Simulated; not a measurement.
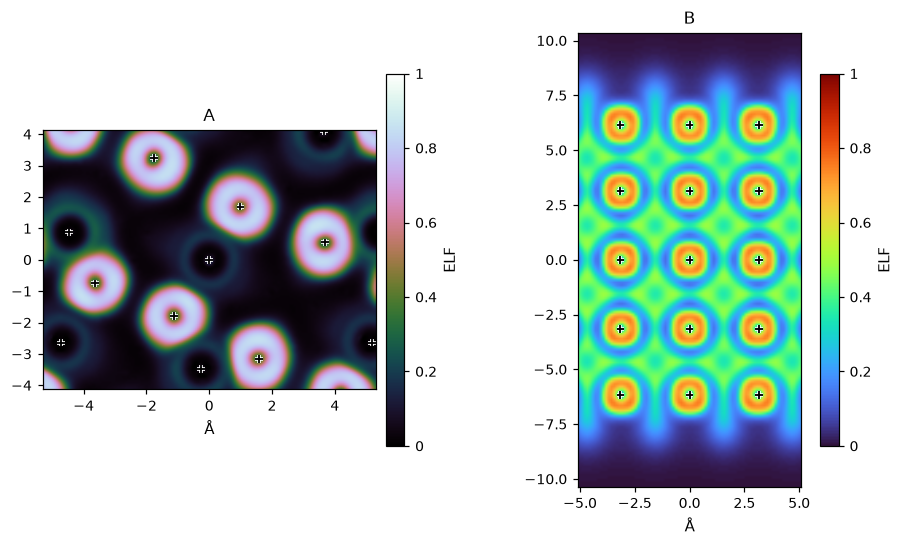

The ELF of 2 systems, each on a plane through atoms (crosses mark nuclei in the plane).

Level of theory: DFT PBE, scalar-relativistic, plane waves, PAW.

System 1: Ga$_{15}$GeO$_{24}$ (cell with a defect), the (111) plane of the calculation cell. The program warned that a starting moment wasn't kept; spin-polarised, but the moments vanished.

```
Ge Ga O
1.0
     4.82471   -1.54176    5.71919
     6.22743    4.62527    0.01149
    -1.40272    6.16703    5.70769
Ge Ga O
1 15 24
Direct
  0.71613 0.46629 0.08007
  0.96636 0.21820 0.82877
  0.46575 0.71631 0.33002
  0.21500 0.96463 0.58017
  0.03495 0.78485 0.17095
  0.28538 0.53469 0.92029
  0.78382 0.03358 0.42203
  0.53482 0.28374 0.67059
  0.90091 0.41505 0.41734
  0.15245 0.16220 0.16445
  0.65011 0.66633 0.66010
  0.39657 0.91910 0.91293
  0.85154 0.83666 0.83636
  0.09950 0.58422 0.58717
  0.59561 0.08140 0.08951
  0.34602 0.33048 0.33791
  0.42805 0.89799 0.68367
  0.67891 0.65064 0.42988
  0.17637 0.15268 0.93247
  0.92171 0.40405 0.17815
  0.32307 0.35034 0.56659
  0.57101 0.09889 0.31938
  0.07272 0.60131 0.81809
  0.82252 0.85372 0.06734
  0.66496 0.67790 0.90905
  0.91083 0.43670 0.65183
  0.41036 0.93377 0.15176
  0.15776 0.18520 0.40077
  0.08915 0.56331 0.34761
  0.33694 0.31428 0.09942
  0.83608 0.81466 0.60139
  0.58819 0.06310 0.84945
  0.74922 0.24307 0.50501
  0.99801 0.99343 0.25632
  0.50240 0.49011 0.75727
  0.25156 0.74115 0.00759
  0.99952 0.01124 0.74406
  0.25031 0.75754 0.49316
  0.74865 0.26525 0.99800
  0.50791 0.50537 0.23920
```

System 2: Mo (slab), the (100) plane of the calculation cell, a cut from vacuum to vacuum. Computed without spin polarisation.

```yaml
crystal:
  lattice:
    - [3.16044, 0.00000, 0.00000]
    - [0.00000, 3.16044, 0.00000]
    - [0.00000, 0.00000, 27.64177]
  atoms:
    - { symbol: Mo, position: [0.50000, 0.50000, 0.27726] }
    - { symbol: Mo, position: [0.00000, 0.00000, 0.32717] }
    - { symbol: Mo, position: [0.50000, 0.50000, 0.38612] }
    - { symbol: Mo, position: [0.00000, 0.00000, 0.44288] }
    - { symbol: Mo, position: [0.50000, 0.50000, 0.50000] }
    - { symbol: Mo, position: [0.00000, 0.00000, 0.55712] }
    - { symbol: Mo, position: [0.50000, 0.50000, 0.61388] }
    - { symbol: Mo, position: [0.00000, 0.00000, 0.67283] }
    - { symbol: Mo, position: [0.50000, 0.50000, 0.72274] }
```

Which map belongs to which system?

Answer. Panel A is system 1, Ga$_{15}$GeO$_{24}$: the plane holds Ge, Ga and O. Ge–O (1.82 Å): the ELF peaks at about 0.80 in the valence shell of O, 0.6 Å from its nucleus, and is about 0.50 at the midpoint. Panel B is system 2, Mo: the plane holds Mo. Mo–Mo (3.01 Å): the ELF is about 0.35 at the midpoint.

Of two timed runs behind this (PBE relaxation; inputs of 9 to 40 atoms), the shorter needed 3 min of wall time and the longer 6.9 min, on 1 to 8 threads of Intel Xeon at 2.5 GHz (Skylake/Cascade Lake). Launch command of the longer: `dft run input.yaml --threads 1 --pin off --max-ram 2560MiB --backend cpu --events-out ev --progress --plain --runs-dir out`. The hosts were shared, so the times are rough. The program was a development build.
